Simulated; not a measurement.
The structure in question:

```
CELL_PARAMETERS angstrom
6.71662 0.00000 0.00000
0.00000 6.71662 0.00000
0.00000 0.00000 5.44718
ATOMIC_POSITIONS crystal
Zr 0.15370 0.65370 0.00000
Zr 0.84630 0.65370 0.50000
Zr 0.84630 0.34630 0.00000
Zr 0.15370 0.34630 0.50000
Ga 0.00000 0.00000 0.25000
Ga 0.00000 0.00000 0.75000
Zr 0.65370 0.15370 0.50000
Zr 0.34630 0.15370 0.00000
Zr 0.34630 0.84630 0.50000
Zr 0.65370 0.84630 0.00000
Ga 0.50000 0.50000 0.75000
Ga 0.50000 0.50000 0.25000
```

Question: Characterise the structure given above.

Answer: The stoichiometry is Zr₂Ga. The atoms follow space group I4/mcm (No. 140); the Bravais lattice is body-centred tetragonal. Atoms per cell: 12 (8 Zr, 4 Ga). Numbers of contacts at bonding distance: Zr 5 and Ga 10. Some metal-metal contacts may not be counted.

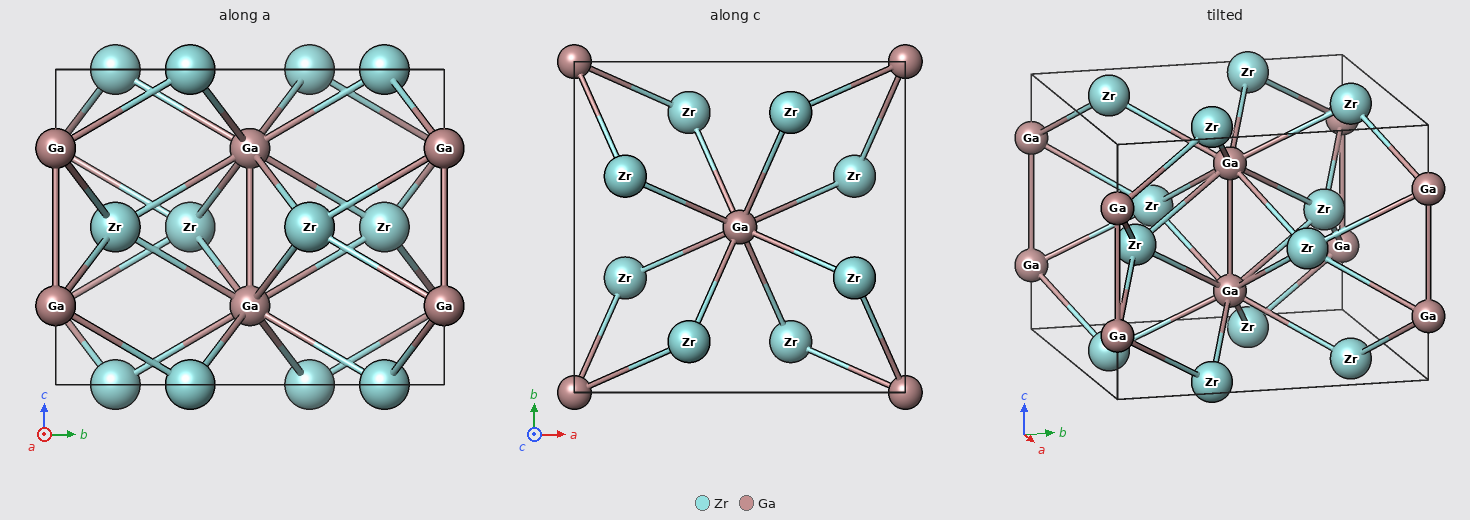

Drawn in the ball-and-stick manner and seen along the a axis, along the c axis and slightly off an axis. The edges of the conventional unit cell are marked.

Origin of the cell: a structure as deposited in the Crystallography Open Database. The structure drawn was relaxed with the program, DFT PBE, scalar-relativistic, plane waves, PAW.

A run of the PBE cell relaxation behind this (6 atoms in its input) needed 83 s (wall time) on one thread of Intel Xeon Platinum 8488C (Sapphire Rapids). The command was `dft run input.yaml --threads 1 --pin off --max-ram 2560MiB --backend cpu --events-out ev --progress --plain --runs-dir out`. The host was shared with other jobs. The program was a development build.
